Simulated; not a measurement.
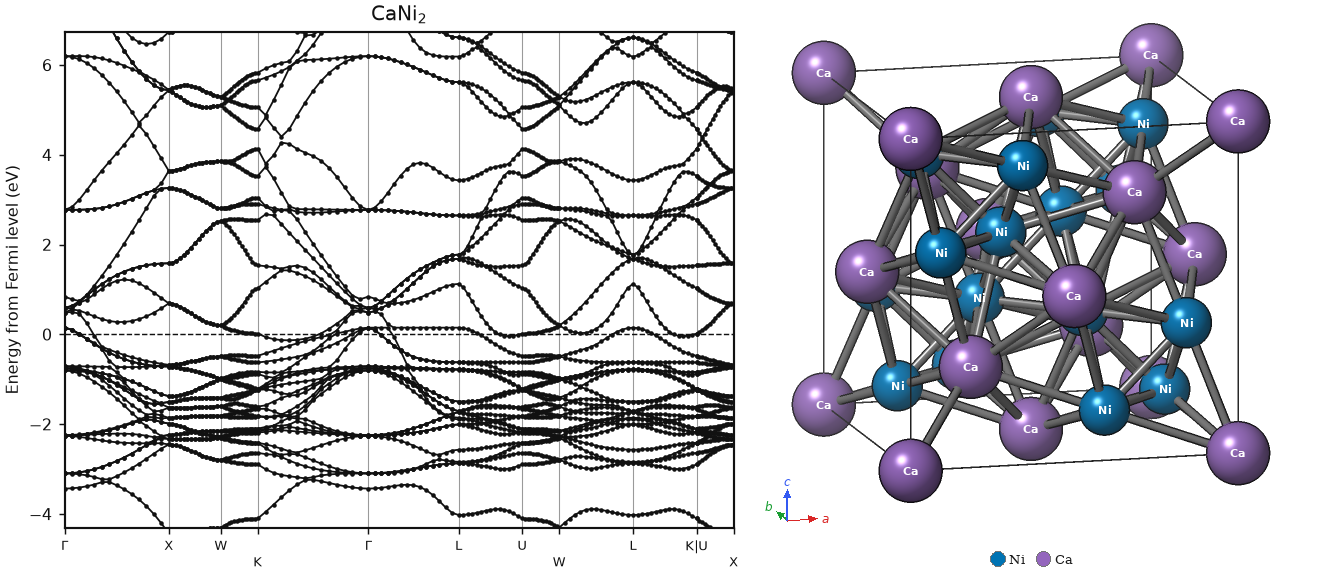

Band structure, beside the structure. Energies are counted from the Fermi level.

System: CaNi₂, space group Fd-3m (No. 227), 6 atoms in the primitive cell.

```xyz
6
Lattice="0.0000 3.5627 3.5627 3.5627 0.0000 3.5627 3.5627 3.5627 0.0000" Properties=species:S:1:pos:R:3 pbc="T T T"
Ni    2.6720    2.6720    0.8907
Ni    2.6720    0.8907    2.6720
Ni    0.8907    2.6720    2.6720
Ni    0.8907    0.8907    0.8907
Ca    5.3440    5.3440    5.3440
Ca    3.5627    3.5627    3.5627
```

Method: RPBE, built-in PAW, collinear spin, ferromagnetic start that ends with little or no moment, no spin-orbit coupling, 7×7×7 k mesh, 420 eV cutoff, Fermi-Dirac smearing of 0.05 eV.

Metal, semiconductor or insulator?

Answer. A metal: 5 bands cross the Fermi level along this path.

The PAW data sets were made with another functional. The cell is at 7 GPa in this functional. The cell is a database's computed one.

The RPBE band structure behind this (6 atoms in its input) took 1.8 min of wall time on 2 threads of Intel Xeon at 2.5 GHz (Skylake/Cascade Lake), with a peak memory of 0.88 GiB. The host was shared, so the time is rough. The program was a development build.
